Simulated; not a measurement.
System: a (111) slab cut from AlSb (F-43m), of composition Al$_{8}$Sb$_{8}$HCl (not the bulk's), ended by Al above and Sb below, 18 atoms in the cell. Starting structure of the relaxation:

```cif
data_structure
_symmetry_space_group_name_H-M 'P 1'
_symmetry_Int_Tables_number 1
_cell_length_a 8.6961
_cell_length_b 8.6961
_cell_length_c 22.4377
_cell_angle_alpha 90.000
_cell_angle_beta 90.000
_cell_angle_gamma 120.000
_cell_volume 1469.48
loop_
_atom_site_label
_atom_site_type_symbol
_atom_site_fract_x
_atom_site_fract_y
_atom_site_fract_z
_atom_site_occupancy
Sb1 Sb 0.16667 0.83333 0.35654 1
Sb2 Sb 0.16667 0.33333 0.35654 1
Sb3 Sb 0.66667 0.83333 0.35654 1
Sb4 Sb 0.66667 0.33333 0.35654 1
Al1 Al 0.33333 0.16667 0.39610 1
Al2 Al 0.33333 0.66667 0.39610 1
Al3 Al 0.83333 0.16667 0.39610 1
Al4 Al 0.83333 0.66667 0.39610 1
Sb5 Sb 0.33333 0.66667 0.52220 1
Sb6 Sb 0.33333 0.16667 0.52220 1
Sb7 Sb 0.83333 0.66667 0.52220 1
Sb8 Sb 0.83333 0.16667 0.52220 1
Al5 Al 0.50000 0.00000 0.55384 1
Al6 Al 0.50000 0.50000 0.55384 1
Al7 Al 0.00000 0.00000 0.55384 1
Al8 Al 0.00000 0.50000 0.55384 1
Cl1 Cl 0.83601 0.90207 0.66258 1
H1 H 0.66667 0.83333 0.66258 1
```

Computed with an electronic-structure code: DFT PBE+D3(BJ), scalar-relativistic, plane waves, PAW, no spin polarisation, 2×2×1 k mesh, 420 eV cutoff.

What does the potential across the slab give for the work function?

The work function is 5.43 eV at the right face and 5.52 eV at the left. The vacuum levels differ by 0.09 eV, so the slab carries a dipole along its normal. Atoms held fixed in the relaxation can make the faces differ, or add to their difference. The outermost atoms are 6.8 Å apart, which leaves 15.6 Å of vacuum in a cell 22.4 Å high.

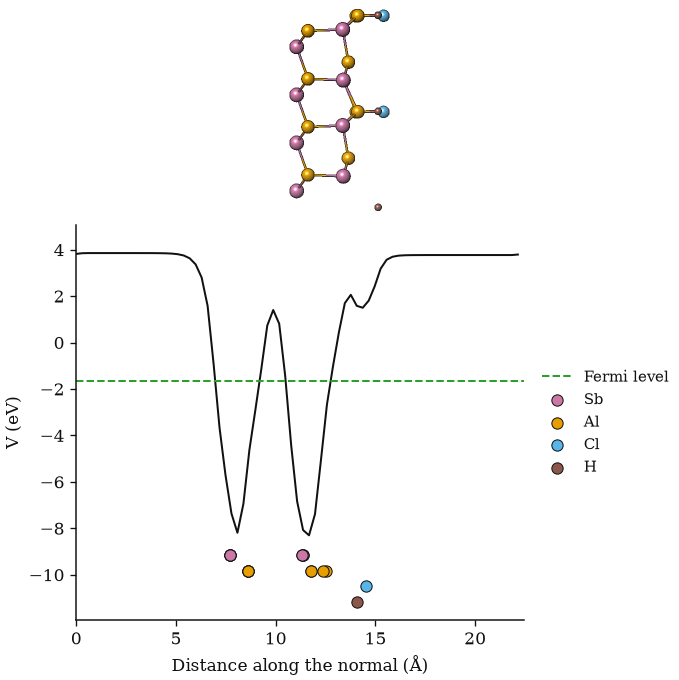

Plane-averaged electrostatic potential energy of an electron across the slab; circles at the bottom mark the heights of the atoms (positions after relaxation). The structure is drawn too.

Run time: the PBE+D3(BJ) relaxation behind this (18 atoms in its input) took 6 min of wall time on 4 threads of Arm Neoverse V1, with a peak memory of 2.9 GiB. The command was `dft run input.yaml --threads 4 --pin off --max-ram 10240MiB --backend cpu --events-out ev --progress --plain --runs-dir out`. The host was shared, so the time is rough. The program was a development build.
